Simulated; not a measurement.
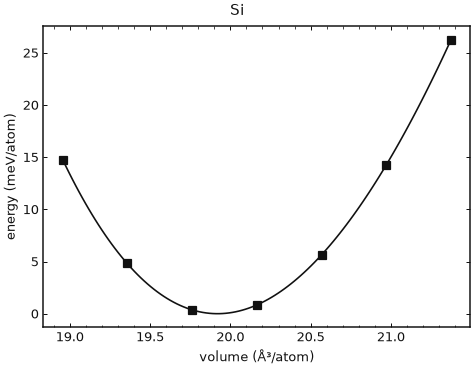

Method: plane-wave DFT, no spin polarisation; energies at scaled volumes of the given cell, shape and fractions fixed, counted from the fit's minimum, third-order Birch-Murnaghan fit. Level: PBE with D3(BJ).

k mesh 8×8×8; occupations Fermi–Dirac; smearing width 0.05 eV; potentials built-in PAW; wave cutoff 420 eV; density cutoff 1680 eV.

Starting cell:
```
CELL_PARAMETERS angstrom
0.00000 2.72185 2.72185
2.72185 0.00000 2.72185
2.72185 2.72185 0.00000
ATOMIC_POSITIONS crystal
Si 0.50000 0.50000 0.50000
Si 0.75000 0.75000 0.75000
```

Caption: Energy against volume for Si, space group Fd-3m (No. 227).

A third-order Birch–Murnaghan fit gives V0 = 19.92 Å³/atom, B0 = 91.5 GPa and B′ = 5.2. The energy is 14.76 meV/atom at volume 18.95 Å³/atom and 26.25 meV/atom at 21.37 Å³/atom; the lowest computed point is at volume 19.76 Å³/atom (0.36 meV/atom), and no other minimum shows.

Time and hardware: the PBE+D3(BJ) equation of state behind this (2 atoms in its input) took 3.4 s of wall time on 2 threads of Arm Neoverse V1. The host was shared, so the time is rough. The program was a development build.
